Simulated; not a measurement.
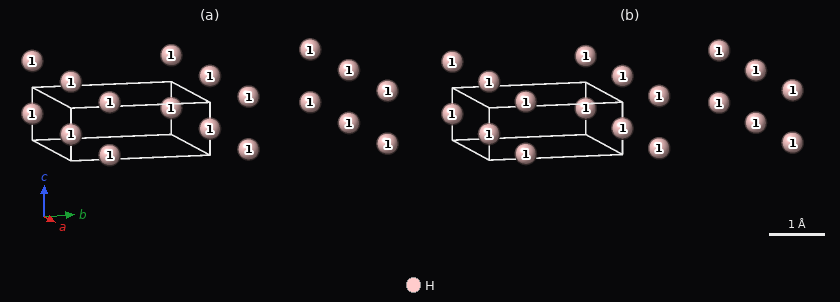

Left: a symmetric starting cell of H. Right: the same structure after one change, at the same scale. The picture is a ball-and-stick view of the cell of the calculation, repeated 2 × 2 × 2 with one cell outlined, seen slightly off an axis.

Level of theory: DFT PBE, scalar-relativistic, plane waves, PAW. Settings: plane-wave cutoff 420 eV; k-point mesh 14 × 14 × 34; occupations gaussian; smearing width 0.05 eV; no spin polarisation.

What distinguishes the right structure from the left one?

The cell is strained by −0.9 % along c, −3.7 % along [1 −1 0], −4.2 % along [1 1 0] (volume −8.6 %), the atoms keeping their fractional coordinates. No relaxation follows. The starting cell wasn't computed here and needn't be at equilibrium, so the pressure needn't be due to the change alone.

And its effect?

The pressure is 3.4 GPa (not all of it need come from the change, since the unchanged cell can be under pressure at this level too). The principal stresses (compression positive) are 5.7 GPa along c and 2.3 GPa across it. All forces vanish by symmetry. The space group (tolerance 0.01 Å) goes from P4/mmm (No. 123) to Cmmm (No. 65).

Timing: the PBE single point behind this took 6.6 s (wall time) on one thread (processor not recorded). The program was a development build.
